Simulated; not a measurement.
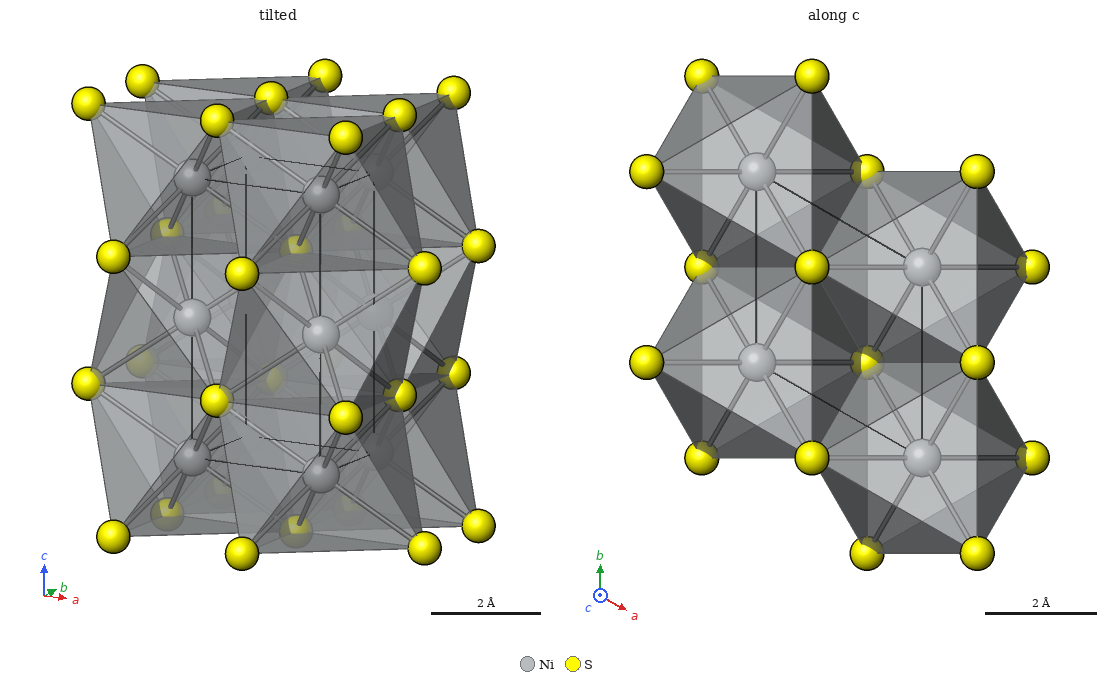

Figure: polyhedral view slightly off an axis and along the c axis. One conventional unit cell is outlined, and atoms on its boundary appear in each equivalent place. A few atoms beyond the faces are included. Cell: a = 3.45 Å, b = 3.45 Å, c = 5.19 Å, α = 90.00°, β = 90.00°, γ = 120.00°.

The starting point was a measured structure from the Crystallography Open Database. Earlier steps of the study may have refined or changed the cell and positions. An electronic-structure calculation with the program was run on it.

What is this?

Answer. Formula: NiS. The lattice is primitive hexagonal and the space group P6_3/mmc (No. 194). This arrangement goes by the name nickel arsenide (NiAs) type. With Z = 2, the cell contains 2 Ni, 2 S. The polyhedra are NiS6 octahedra; they share corners, edges and faces. Each Ni has six S in an octahedral arrangement at about 2.4 Å. Each S has six Ni in a distorted trigonal prismatic arrangement at about 2.4 Å. Some metal-metal contacts may not be counted.

Setup: unnamed code, DFT PBE, scalar-relativistic, plane waves, PAW; a 420 eV plane-wave basis, k-points on a 15×15×8 grid, Gaussian smearing of 0.1 eV, no spin polarisation (a spin-restricted run, not always the ground state).

Predict the gap.

Answer. No gap: in this calculation bands cross the Fermi level.

What are the atomic charges by Bader's partition?

Answer. Ni +0.56 e; S -0.56 e.

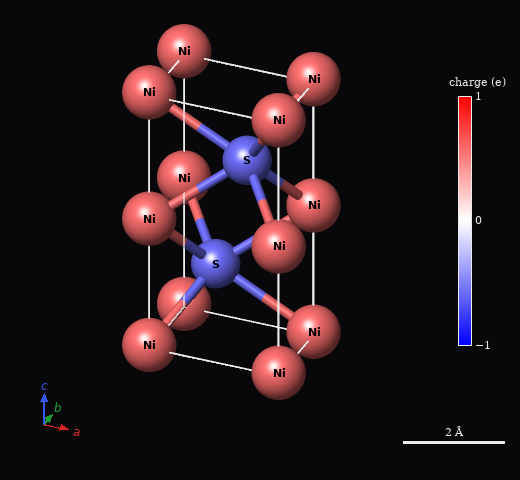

The atoms coloured by those charges. The run's cell of 4 atoms is drawn, so axes and origin can differ from the first picture.

Is this an equilibrium geometry for the method given?

Answer. Yes. All forces vanish to within 0.01 eV/Å. The pressure is 0.0 GPa, close to zero.

Cost: a run of the PBE single point behind this (4 atoms in its input) needed 71 s of wall time on one thread of Arm Neoverse V1. Command: `dft run input.yaml --threads 1 --pin off --max-ram 2560MiB --backend cpu --events-out ev --progress --plain --runs-dir out`. The host was shared, so the time is rough. The program was a development build.
